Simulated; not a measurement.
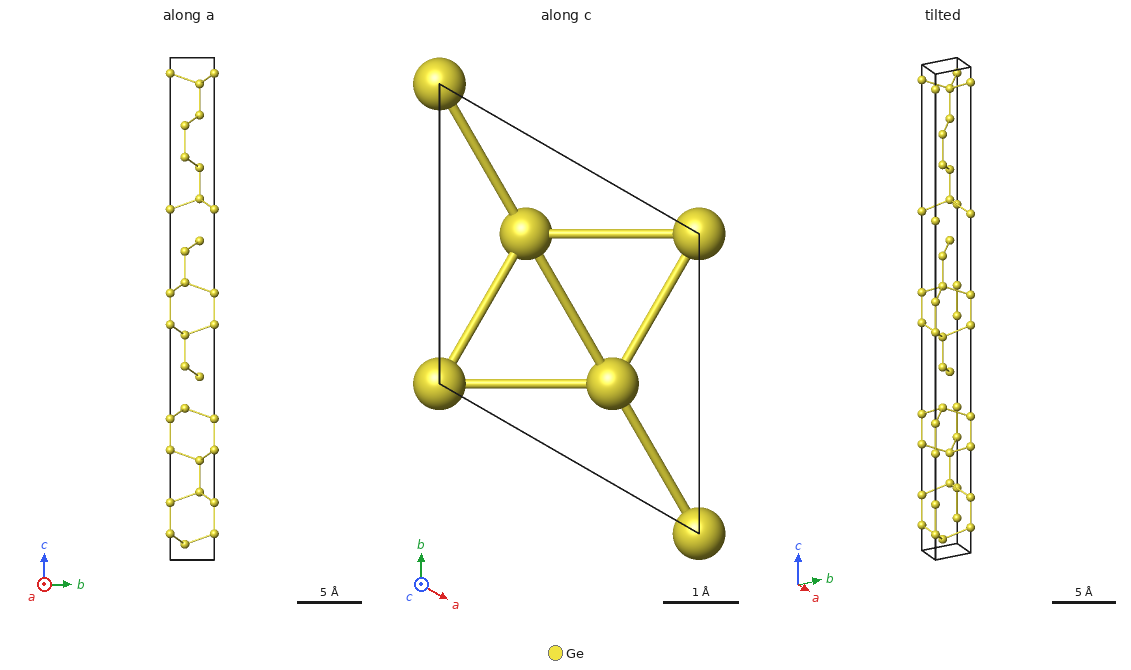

The crystal in a ball-and-stick representation, seen along the a axis, along the c axis and slightly off an axis. The conventional unit cell is outlined; an atom on or near a face, edge or corner is repeated at each equivalent position.

How many atoms count towards one cell?

Answer. 24 (germanium), counting shared atoms by their share.

Which of the Bravais lattices applies?

Answer. Rhombohedral (trigonal R) lattice; the crystal system is trigonal.

Describe the connectivity.

Answer. The bonds build Ge layers parallel to (001).

The cell started as a structure listed in the Materials Project. The cell was then strained or its atoms displaced on purpose. It was run through an electronic-structure code as a DFT input.

Time and hardware: the r2SCAN single point behind this (8 atoms in its input) took 64 s of wall time on 2 threads of virtual AMD Turin (Zen 5), with a peak memory of 1.4 GiB. The host was shared with other jobs. The program was a development build.
